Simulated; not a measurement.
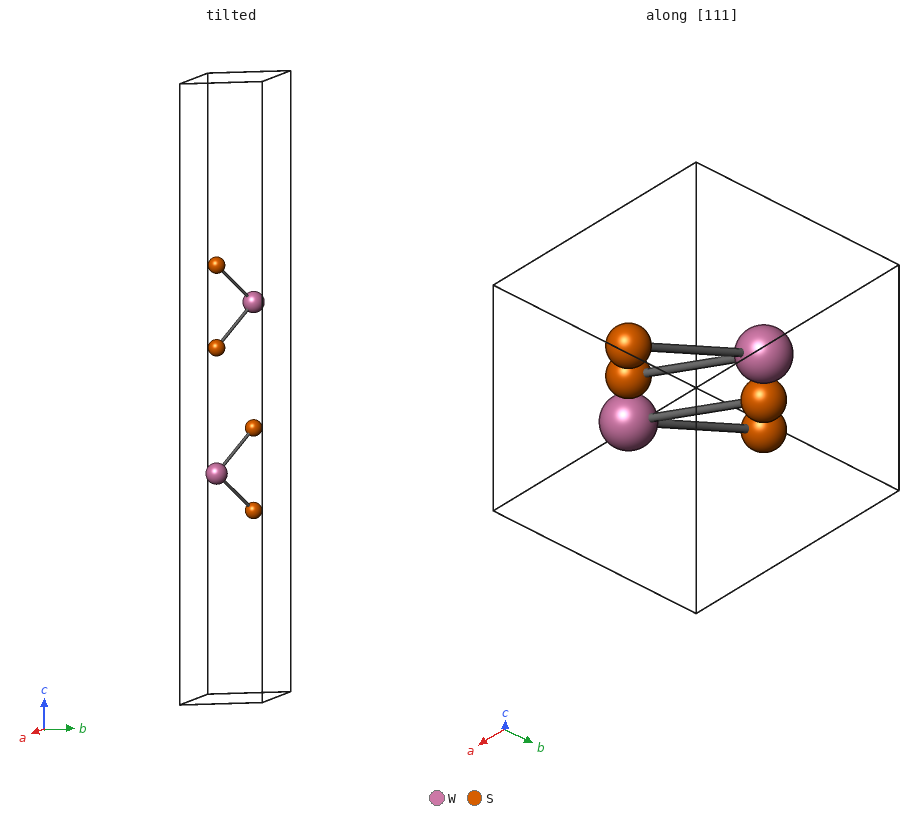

The crystal in a ball-and-stick representation, seen slightly off an axis and along [111]. The simulation cell is drawn as a box. Cell: a = 3.335 Å, b = 3.194 Å, c = 23.567 Å, α = 90.00°, β = 90.00°, γ = 121.47°.

- The solid is WS₂.
- Cell content 2 W, 4 S; Z = 2.
- W is linked to six S in a trigonal prismatic arrangement at about 2.4 to 2.5 Å. Each S atom is coordinated by three W in a trigonal pyramidal arrangement at about 2.4 to 2.5 Å. Some metal-metal contacts may not be counted.
- The contacts within bonding distance build WS2 layers parallel to (001).

Provenance: a structure listed in the Materials Project. The cell was then strained or its atoms displaced on purpose. The program was used for an electronic-structure calculation on it.

At this level of theory the cell isn't at rest (stretched, at -4 GPa and forces up to 0.6 eV/Å), so its distances can differ from those at equilibrium, the more so the softer the solid.

Timing: the PBEsol single point behind this (6 atoms in its input) took 23 s of wall time on one thread of Intel Xeon Platinum 8488C (Sapphire Rapids), with a peak memory of 0.75 GiB. The host was shared, and the program was a development build.
